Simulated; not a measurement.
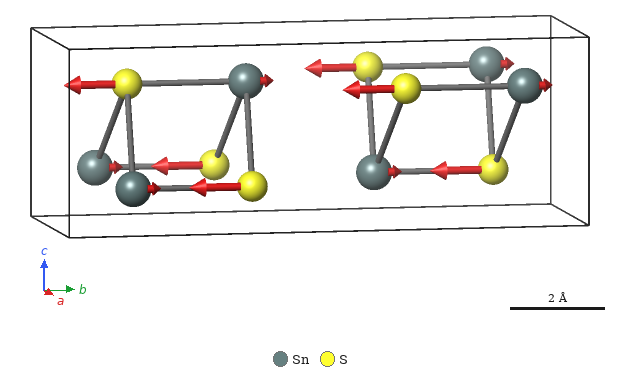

One vibrational mode of solid SnS at the zone centre. Displacements are drawn as red arrows; their common scale and sign are arbitrary. Style: ball-and-stick. Shown: the conventional cell (2 times the calculation's cell), slightly off an axis. Lengths and directions refer to the drawn axes.

All numbers below come from an electronic-structure code, DFT PBEsol, scalar-relativistic, plane waves, PAW. Set-up: plane-wave cutoff 420 eV; k-point mesh 10 × 10 × 10; occupations gaussian; smearing width 0.01 eV; no spin polarisation.

Frequencies are those without the non-analytic (LO–TO) term.

Question: What mode is this, and where does it lie in the spectrum?

Answer: This is the B₂u mode at 209 cm⁻¹, optical level 8 of 9, counted from below (1 lower level is imaginary, so the structure is unstable), infrared-active by symmetry. The S sublattice moves against the Sn sublattice, along b; it stretches short S–Sn bonds (2.59 Å); the kinetic energy is shared as S 79 %, Sn 21 %.

Timing: the PBEsol phonon run behind this needed 6.4 min of wall time on one thread of AMD EPYC 7R43 (Zen 3), with a peak memory of 1.7 GiB. The command was `dft run input.yaml --threads 1 --pin off --max-ram 3072MiB --backend cpu --events-out ev --progress --plain --runs-dir out`. The host was shared, and the program was a development build.
